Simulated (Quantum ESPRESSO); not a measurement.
**Energy of Ge along an even scaling of the cell**

System: Ge (P6₃mc, 4 atoms in the cell).
Method: Kohn-Sham DFT of a periodic cell, LDA, GBRV 1.5 LDA, no spin polarisation (Quantum ESPRESSO 7.5).

The 7 runs differ only in the geometry, by an even scaling of the cell at fixed fractional positions. The structure derives from a Materials Project entry.

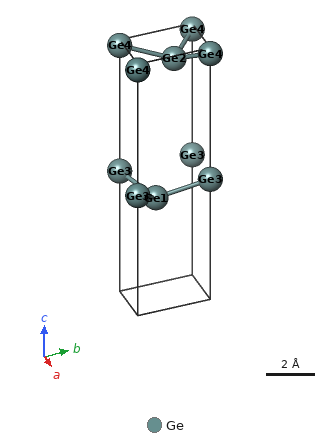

Figure 1. The structure of run 4 (ball-and-stick view of the cell of the calculation, seen slightly off an axis; atoms are numbered from 1 in the order of the input). An atom can appear more than once, as a periodic image.

### Input of run 4
```
&CONTROL
  calculation = 'scf'
  prefix = 'pwscf'
  outdir = './tmp'
  pseudo_dir = './pseudo'
  tprnfor = .true.
  tstress = .true.
  disk_io = 'nowf'
/
&SYSTEM
  ibrav = 0
  nat = 4
  ntyp = 1
  ecutwfc = 45
  ecutrho = 360
  nbnd = 38
  occupations = 'smearing'
  smearing = 'fd'
  degauss = 0.00367493
/
&ELECTRONS
  conv_thr = 8d-10
  electron_maxstep = 120
  mixing_beta = 0.5
/
ATOMIC_SPECIES
Ge    72.6300 ge_lda_v1.4.uspp.F.UPF
CELL_PARAMETERS angstrom
   4.0504045371    0.0000000000    0.0000000000
  -2.0252022685    3.5077532247    0.0000000000
   0.0000000000    0.0000000000   10.9933590000
ATOMIC_POSITIONS crystal
Ge     0.6666666667    0.3333333333    0.4148480000
Ge     0.3333333333    0.6666666667    0.9148480000
Ge     0.0000000000    0.0000000000    0.4774520000
Ge     0.0000000000    0.0000000000    0.9774520000
K_POINTS automatic
8 8 3 0 0 0
```

Command:
```bash
OMP_NUM_THREADS=1 mpirun -n 2 pw.x -nk 2 -in pw.in > pw.out
```

Run 2 differs from it as follows:
```diff
-   4.0504045371    0.0000000000    0.0000000000
-  -2.0252022685    3.5077532247    0.0000000000
-   0.0000000000    0.0000000000   10.9933590000
+   3.9956626301    0.0000000000    0.0000000000
+  -1.9978313150    3.4603453426    0.0000000000
+   0.0000000000    0.0000000000   10.8447818813
```

### Results, with one run withheld

| run | volume per atom (Å³) | free energy per atom, from the lowest run given (meV) | pressure (GPa) | gap on the mesh (eV) |
| --- | --- | --- | --- | --- |
| 1 | 36.705 | 0.00 | −0.92 | 0.70 |
| 2 | 37.486 | ? | ? | ? |
| 3 | 38.267 | 14.17 | −2.13 | 0.67 |
| 4 | 39.048 | 25.29 | −2.63 | 0.55 |
| 5 | 39.829 | 38.70 | −3.06 | 0.44 |
| 6 | 40.610 | 54.07 | −3.43 | 0.34 |
| 7 | 41.391 | 71.15 | −3.76 | 0.25 |

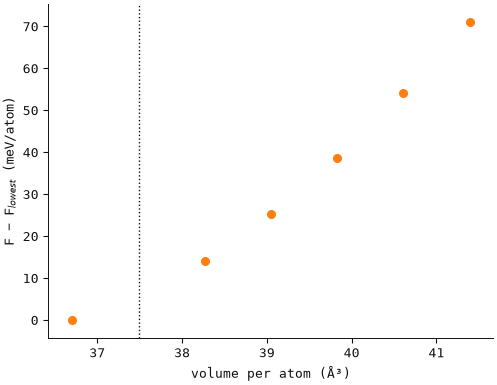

Figure 2. Free energy per atom of the runs given; the dotted line marks run 2.

Estimate the energy of run 2 from the others.

A cubic polynomial in V^(−2/3) (the Birch–Murnaghan form), fitted to the 6 runs given, misses them by at most 0.01 meV per atom. With x = V^(−2/3) − 0.08657 Å⁻², it reads F = 28.725 − 11252 x + 9.8697e+05 x² + 6.3577e+06 x³ (meV per atom). At run 2 it gives 5.61 meV per atom, and the run itself gives 5.62. The slope of the fit gives a pressure −dF/dV of −1.47 GPa there, and the run prints −1.57 GPa. The two needn't agree exactly: the fit is approximate, and the printed stress carries an error of its own. The fit has no minimum inside this range. The gap on the mesh goes, without turning, from 0.70 eV in run 1 to 0.25 eV in run 7; run 2 has 0.69 eV. These are gaps of this functional on this mesh, which can miss the band edges; they aren't the measured gap.

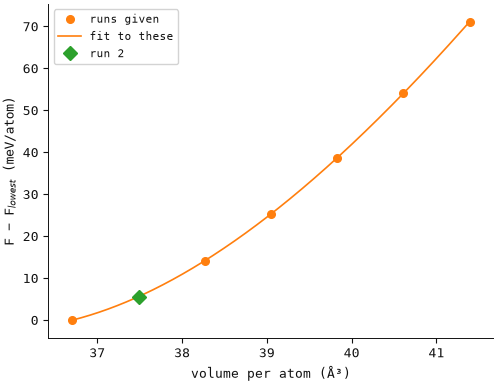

Figure 3. The fit and the withheld run.

### Some lines of the output (run 2)
```
[...]
     unit-cell volume          =    1011.8722 (a.u.)^3
     number of k points=    20  Fermi-Dirac smearing, width (Ry)=  0.0037
     total energy              =    -852.16266378 Ry
     total energy              =    -852.16379840 Ry
     total energy              =    -852.16439953 Ry
     total energy              =    -852.16442144 Ry
     total energy              =    -852.16442353 Ry
     total energy              =    -852.16442373 Ry
     total energy              =    -852.16442374 Ry
     the Fermi energy is     2.8395 ev
!    total energy              =    -852.16442374 Ry
     The total energy is F=E-TS. E is the sum of the following terms:
     Computing stress (Cartesian axis) and pressure
          total   stress  (Ry/bohr**3)                   (kbar)     P=      -15.71
```

Timing: 7 timed runs behind this (LDA single point; inputs of 4 atoms) needed 40 to 47 s of wall time each (median 45 s), on 2 MPI ranks of Arm Neoverse V1. The hosts were shared, so the times are rough.
